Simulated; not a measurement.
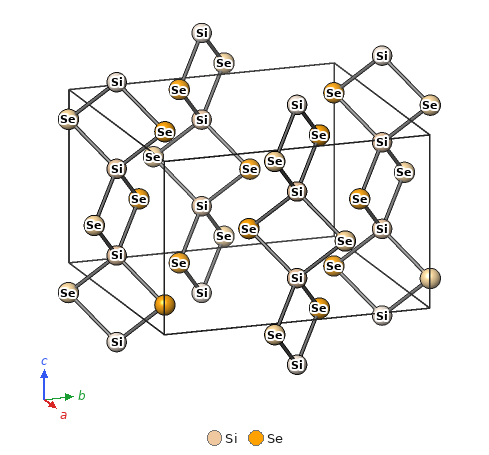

Shown here is a ball-and-stick view of the crystal, taken slightly off an axis. The outline marks the conventional unit cell. Outside the box, the atoms bonded to those within are drawn, in fainter colours. Cell: a = 9.19 Å, b = 9.32 Å, c = 5.94 Å, α = 90.00°, β = 90.00°, γ = 90.00°.

Provenance: a structure listed in the Materials Project. Earlier steps of the study may have refined or changed the cell and positions. It was run through an electronic-structure code as a DFT input.

**State composition, symmetry and coordination.**

Chemical formula SiSe2. The lattice is body-centred orthorhombic and the space group Ibam (No. 72). One cell contains 4 Si, 8 Se, 12 atoms in all. Si is coordinated by four Se in a distorted tetrahedral arrangement at about 2.3 Å. The coordination shell of Se holds two Si in a bent arrangement at about 2.3 Å. The bonds build SiSe2 chains along [001].

Setup: unnamed code, DFT PBE, scalar-relativistic, plane waves, PAW; a kinetic-energy cutoff of 420 eV, k-points about 0.21 Å⁻¹ apart, Gaussian smearing of 0.02 eV, no spin polarisation.

**Predict the gap.**

A semiconductor at this level, with a gap of 2.29 eV, indirect.

**How charged are the atoms, by the Bader scheme?**

Si +2.02 e; Se -1.01 e.

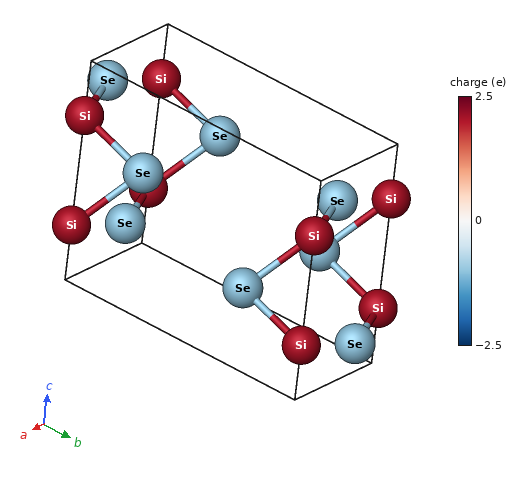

The atoms coloured by those charges. The run's cell of 6 atoms is drawn, so axes and origin can differ from the first picture.

**Has the structure come to rest?**

Yes. All forces vanish to within 0.01 eV/Å. The pressure is 0.0 GPa, close to zero.

The PBE single point behind this (6 atoms in its input) took 3.7 min (wall time) on one thread of Intel Xeon Platinum 8375C (Ice Lake), with a peak memory of 1.6 GiB. Launch command: `dft run input.yaml --threads 1 --pin off --max-ram 2560MiB --backend cpu --events-out ev --progress --plain --runs-dir out`. The host was shared with other jobs. The program was a development build.
